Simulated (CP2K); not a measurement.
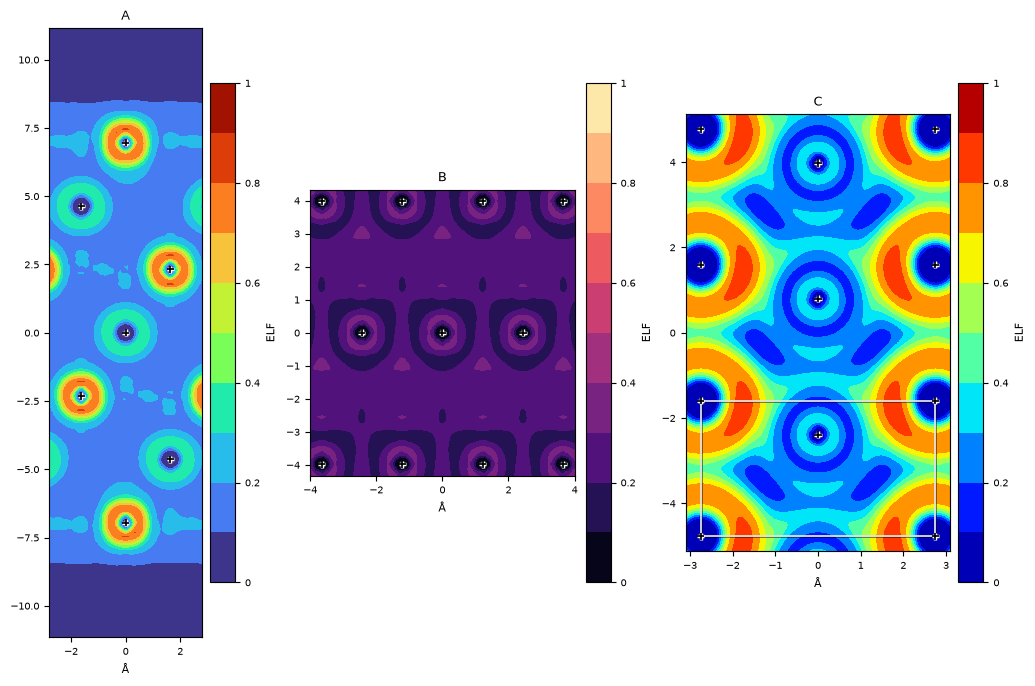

The ELF of 3 systems, each on a plane through atoms (crosses mark nuclei in the plane).

Level of theory: Kohn-Sham DFT of a periodic cell, PBE, GTH-PBE with UZH-TZVP basis (CP2K).

System 1: Ag₃Pd₄ (slab), the (110) plane of the calculation cell, a cut from vacuum to vacuum. 

```yaml
crystal:
  lattice:
    - [2.82389, 0.00000, 0.00000]
    - [-1.41194, 2.44556, 0.00000]
    - [0.00000, 0.00000, 28.90307]
  atoms:
    - { symbol: Pd, position: [0.33333, 0.66667, 0.25949] }
    - { symbol: Ag, position: [0.66667, 0.33333, 0.33966] }
    - { symbol: Pd, position: [0.00000, 0.00000, 0.41983] }
    - { symbol: Ag, position: [0.33333, 0.66667, 0.50000] }
    - { symbol: Pd, position: [0.66667, 0.33333, 0.58017] }
    - { symbol: Ag, position: [0.00000, 0.00000, 0.66034] }
    - { symbol: Pd, position: [0.33333, 0.66667, 0.74051] }
```

System 2: Cu, the (001) plane of the conventional cell. Space group Cmcm; a structure from a database of computed crystals, not necessarily the ambient phase; computed pressure about 8 GPa in this cell.

System 3: GaSb, the (100) plane of the conventional cell. Space group I-4m2; a structure from a database of computed crystals, not necessarily the ambient phase.

> Match each panel to its system.

Panel A is system 1, Ag₃Pd₄: the plane holds Pd and Ag. Ag–Pd (2.83 Å): the ELF is about 0.20 at the midpoint (no shared electron pair shows on this line). Panel B is system 2, Cu: the plane holds Cu. Cu–Cu (2.44 Å): the ELF is about 0.25 at the midpoint: no localised pair shows between them. Panel C is system 3, GaSb: the plane holds Sb and Ga. Ga–Sb (2.87 Å): the ELF is about 0.65 at the midpoint.

Cost: 3 timed runs behind this took 53 s to 9.3 min of wall time each, on 1 to 2 threads or MPI ranks of various Arm Neoverse and Intel Xeon processors. Launch command of the longest: `OMP_NUM_THREADS=1 cp2k.psmp -i cu_scf.inp -o cu_scf.out`. The hosts were shared with other jobs.
